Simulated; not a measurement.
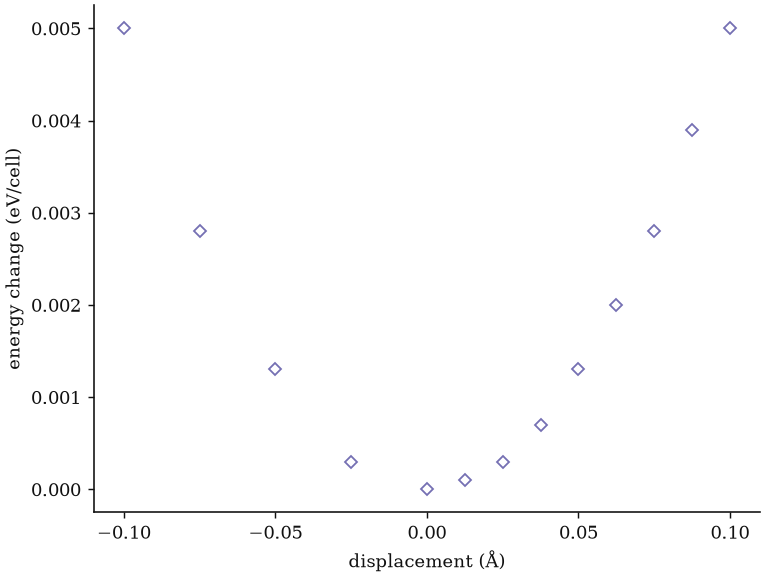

Plotted: energy change against displacement.

Method: all atoms of one element of a crystal moved along a line, all else fixed, by plane-wave density functional theory with PAW datasets, free energies less that of the undisturbed cell, pressure positive in compression; scalar-relativistic. Level: r2SCAN, no spin polarisation.

### For which of these solids was it computed?
A. Li₂O, Fm-3m (No. 225), 8.2 Å³/atom, moved element Li, direction [1.0, 0.0, 0.0]
B. ScF₃, Pm-3m (No. 221), 16.1 Å³/atom, moved element F, direction [-1.0, 0.0, 0.0]
C. CsCl, Fm-3m (No. 225), 43.2 Å³/atom, moved element Cl, direction [0.57735, 0.57735, 0.57735]

C, CsCl: energy change from 0.0000 eV/cell to 0.0050 eV/cell. The others give: ScF₃, energy change from 0.0000 eV/cell to 0.2402 eV/cell; Li₂O, energy change from 0.0000 eV/cell to 0.1021 eV/cell.

For CsCl, limits of the calculation: reference crystal is not relaxed.

For Li₂O, limits of the calculation: reference crystal is not relaxed.

For ScF₃, limits of the calculation: reference crystal is not relaxed.

Cost: 27 of the runs behind this (r2SCAN single point; inputs of 2 to 4 atoms) took 1.5 to 14 s of wall time each (median 9.1 s), on one thread of Arm Neoverse V1. Launch command: `dft run input.yaml --threads 1 --pin off --max-ram 2560MiB --backend cpu --events-out ev --progress --plain --runs-dir out`. The hosts were shared, and the program was a development build.
